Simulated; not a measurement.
## A series of single points on EuBrO

System: EuBrO (P4/nmm, 6 atoms in the cell).
Method: Kohn-Sham DFT of a periodic cell, PBE, built-in PAW, spin-polarised.

The 7 runs differ only in the geometry, by an even scaling of the cell at fixed fractional positions. The structure derives from an entry of the Crystallography Open Database.

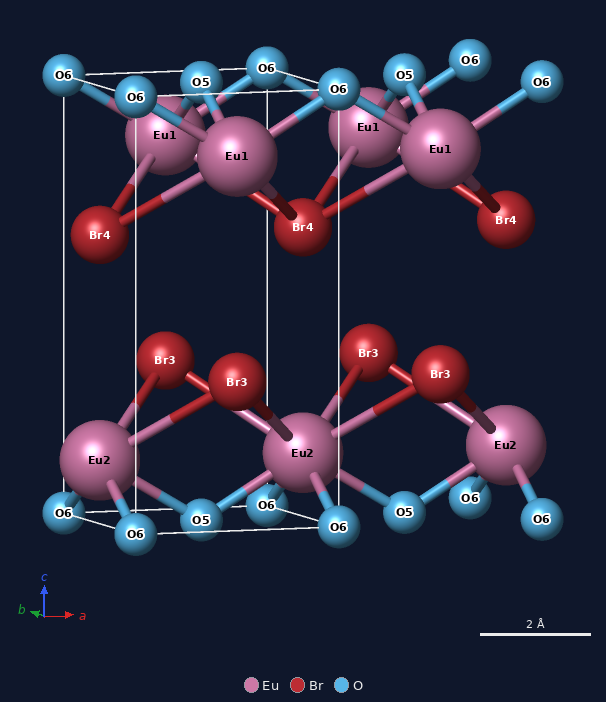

Figure 1. The structure of run 4 (ball-and-stick view of the cell of the calculation, repeated 2 × 1 × 1, seen slightly off an axis; atoms are numbered from 1 in the order of the input).

**Input of run 4**
```yaml
crystal:
  lattice:
    - [3.924, 0.0, 0.0]
    - [0.0, 3.924, 0.0]
    - [0.0, 0.0, 8.015]
  atoms:
    - { symbol: Eu, position: [0.5, 0.0, 0.855], spin: 7.0 }
    - { symbol: Eu, position: [0.0, 0.5, 0.145], spin: 7.0 }
    - { symbol: Br, position: [0.5, 0.0, 0.34] }
    - { symbol: Br, position: [0.0, 0.5, 0.66] }
    - { symbol: O, position: [0.5, 0.5, 0.0] }
    - { symbol: O, position: [0.0, 0.0, 0.0] }
hamiltonian:
  xc: pbe
  pseudopotentials: { kind: paw }
magnetization:
  spin_polarized: true
kpoints:
  mp_grid: { grid: [7, 7, 4] }
scf:
  occupations: { method: fermi_dirac, width: 0.05 }
output:
  forces: true
  stress: true
  eigenvalues: true
```

Command:
```bash
dft run input.yaml --threads 2 --pin off --max-ram 5120MiB --backend cpu --events-out ev --progress --plain --runs-dir out
```

Run 2 differs from it as follows:
```diff
-    - [3.924, 0.0, 0.0]
-    - [0.0, 3.924, 0.0]
-    - [0.0, 0.0, 8.015]
+    - [3.8709664719, 0.0, 0.0]
+    - [0.0, 3.8709664719, 0.0]
+    - [0.0, 0.0, 7.9066759103]
```

**Results, with one run withheld**

| run | volume per atom (Å³) | free energy per atom, from the lowest run given (meV) | pressure (GPa) |
| --- | --- | --- | --- |
| 1 | 19.335 | 54.94 | 9.26 |
| 2 | 19.746 | ? | ? |
| 3 | 20.157 | 18.74 | 5.00 |
| 4 | 20.569 | 8.27 | 3.20 |
| 5 | 20.980 | 2.18 | 1.58 |
| 6 | 21.392 | 0.00 | 0.14 |
| 7 | 21.803 | 1.36 | −1.16 |

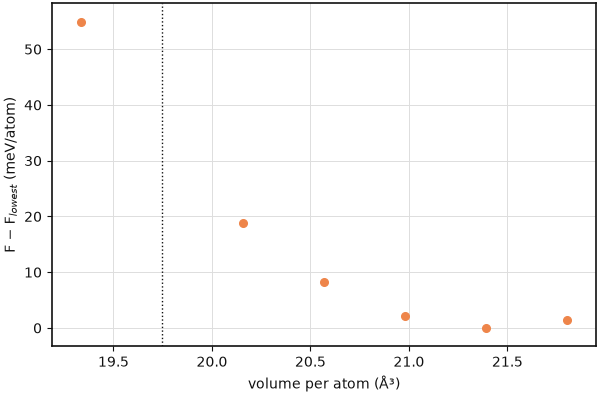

Figure 2. Free energy per atom of the runs given; the dotted line marks run 2.

Estimate the energy of run 2 from the others.

A cubic polynomial in V^(−2/3) (the Birch–Murnaghan form), fitted to the 6 runs given, misses them by at most 0.01 meV per atom. With x = V^(−2/3) − 0.13273 Å⁻², it reads F = 6.2095 + 3996.3 x + 6.48e+05 x² + 1.8412e+06 x³ (meV per atom). At run 2 it gives 34.11 meV per atom, and the run itself gives 34.12. The slope of the fit gives a pressure −dF/dV of 7.01 GPa there, and the run prints 7.01 GPa. The fit has its minimum at 21.432 Å³ per atom, where V d²F/dV² gives 70.4 GPa. Cell shape and fractional positions are held, so this is the stiffness under even scaling; the relaxed bulk modulus wasn't computed and can be far lower in a crystal of layers, chains or molecules like this one.

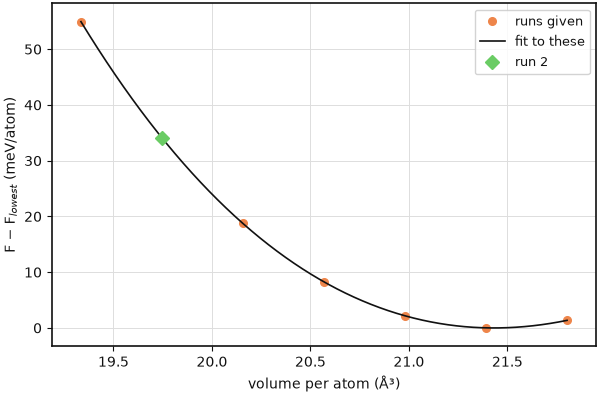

Figure 3. The fit and the withheld run.

**Output, shortened to warnings, some set-up lines, iterations and results (run 2)**
```
Basis set: ecut = 420 eV, 2323 PW (Γ), exchange–correlation on 54×54×108 points (8 copies of the dense FFT grid, shifted against one another)
Symmetry: 16 space group operations
k-points: 30 of 196
Initial density: superposition of atomic densities (chi_scale 0.1, normalization cell)
[...]
SCF iter   1: F=—  HF=-24249.314443 eV  |F-HF|=—  |Δ(HF+E_count)|=         —  Δρ=6.35e-2 (↑5.95e-2 ↓6.35e-2)  dr2=2.60e1  dr2_m=2.69e-1  M=12.067 μB ∫|m|=13.013 μB  β_m=0.30  …
SCF iter   2: F=—  HF=-24245.437306 eV  |F-HF|=—  |Δ(HF+E_count)|=    3.88e0  Δρ=3.20e-2 (↑2.73e-2 ↓3.20e-2)  dr2=9.89e0  dr2_m=1.38e-1  M=12.007 μB ∫|m|=13.006 μB  β_m=0.44  …
SCF iter   3: F=—  HF=-24244.031645 eV  |F-HF|=—  |Δ(HF+E_count)|=    1.41e0  Δρ=1.54e-2 (↑1.54e-2 ↓1.36e-2)  dr2=1.93e0  dr2_m=2.92e-2  M=12.000 μB ∫|m|=12.951 μB  β_m=0.72  …
SCF iter   4: F=—  HF=-24243.794406 eV  |F-HF|=—  |Δ(HF+E_count)|=   2.37e-1  Δρ=7.65e-3 (↑7.65e-3 ↓6.19e-3)  dr2=9.15e-1  dr2_m=3.03e-3  M=12.000 μB ∫|m|=13.001 μB  β_m=0.77 …
SCF iter   5: F=—  HF=-24243.653675 eV  |F-HF|=—  |Δ(HF+E_count)|=   1.41e-1  Δρ=3.73e-3 (↑3.73e-3 ↓2.47e-3)  dr2=8.29e-2  dr2_m=2.33e-3  M=12.000 μB ∫|m|=13.010 μB  β_m=0.88 …
[... 6 lines ...]
SCF iter  12: F=—  HF=-24243.651753 eV  |F-HF|=—  |Δ(HF+E_count)|=   1.55e-3  Δρ=5.70e-5 (↑5.70e-5 ↓4.06e-5)  dr2=1.40e-5  dr2_m=5.76e-7  M=12.000 μB ∫|m|=12.957 μB  β_m=0.94 …
SCF iter  13: F=—  HF=-24243.651753 eV  |F-HF|=—  |Δ(HF+E_count)|=   2.66e-7  Δρ=1.26e-5 (↑1.26e-5 ↓1.07e-5)  dr2=1.47e-6  dr2_m=2.36e-8  M=12.000 μB ∫|m|=12.957 μB  β_m=0.97 …
SCF iter  14: F=—  HF=-24243.651753 eV  |F-HF|=—  |Δ(HF+E_count)|=   1.30e-7  Δρ=6.56e-6 (↑6.56e-6 ↓3.69e-6)  dr2=7.57e-8  dr2_m=7.28e-9  M=12.000 μB ∫|m|=12.957 μB  β_m=0.98 …
SCF iter  15: F=-24243.651753 eV  HF=-24243.651753 eV  |F-HF|=1.83e-8  |Δ(HF+E_count)|=   8.93e-8  Δρ=3.80e-6 (↑3.80e-6 ↓1.46e-6)  dr2=2.54e-8  dr2_m=3.00e-9  M=12.000 μB …
SCF 1 converged in 15 iterations: F = -24243.651753 eV  dr2 = 2.54e-8
SCF converged after 15 iterations
Magnetization: 12.0000 μB (36.0000 up, 24.0000 down)
Absolute magnetization: 12.9563 μB (∫|ρ↑−ρ↓|, with the PAW one-centre terms)
Spin contamination: 0.2745 ħ² per cell (⟨S²⟩ above its minimum at these occupations)
Per-site moments (μB) at R_I (Å): [(5.976711823319649, 0.927940204309112), (5.976711823319647, 0.9279402043091117), (-0.048436423484391165, 1.2958898417225115), (-0.04843642348438751, 1.2958898417225113), (-0.18446621902490215, 0.9279402043091117), (-0.18446621902490248, 0.9279402043091117)]
Free energy (F): -24243.651753 eV
Harris-Foulkes:  -24243.651753 eV  (|F-HF|=1.83e-8)
Internal energy: -24243.560643 eV  (E = F + TS)
E sigma→0 (E₀):  -24243.606198 eV
Entropy (-TS):   -0.091111 eV (-15.185 meV/atom)
Fermi energy:    8.742399 eV
--- Per-component energies (eV) ---
  E_band       = -34.196081
  E_kinetic    = 1358.669903
  E_local      = -6948.370947  (includes V_loc(G=0)·N_el)
  E_nonlocal   = 1115.444599
  E_hartree    = 2878.146905
  E_xc         = -1051.649854
  E_vxc        = -827.775438  (∫ρ·V_xc dr)
  E_paw        = -17548.974477  (= ΣΔE_a)
  E_vpaw       = -488.474983  (= ΣTr[D̂ρ^β])
  E_aug_tail   = 0.004883  (compensation charges beyond the density's cutoff)
  E_ewald      = -4046.831655
  E_smearing   = -0.091111  (= −TS)
  E_closure    = 0.000000  (closes the sum)
  Σ components = -24243.651753   (vs F -24243.651753, Δ=0.00e0)
--- Forces (eV/Å), atoms counted from 1 ---
  atom   1  Eu     0.00000000     0.00000000    -0.85558868
  atom   2  Eu     0.00000000     0.00000000     0.85558868
  atom   3  Br     0.00000000     0.00000000     0.30575609
  atom   4  Br     0.00000000     0.00000000    -0.30575609
  atom   5  O      0.00000000     0.00000000    -0.00000000
  atom   6  O      0.00000000     0.00000000     0.00000000
  max |Σ_I F_I| component: 2.78e-17 eV/Å
--- Stress (GPa, compression-positive) ---
        7.106780       0.000000       0.000000
        0.000000       7.106780       0.000000
        0.000000       0.000000       6.815297
  P = ⅓ Tr σ = 7.0096 GPa (70.096 kbar)
```

Timing: 7 timed runs behind this (PBE single point; inputs of 6 atoms) took 15 to 17 s of wall time each (median 17 s), on 2 threads of AMD EPYC 7B13 (Zen 3). The hosts were shared, and the program was a development build.
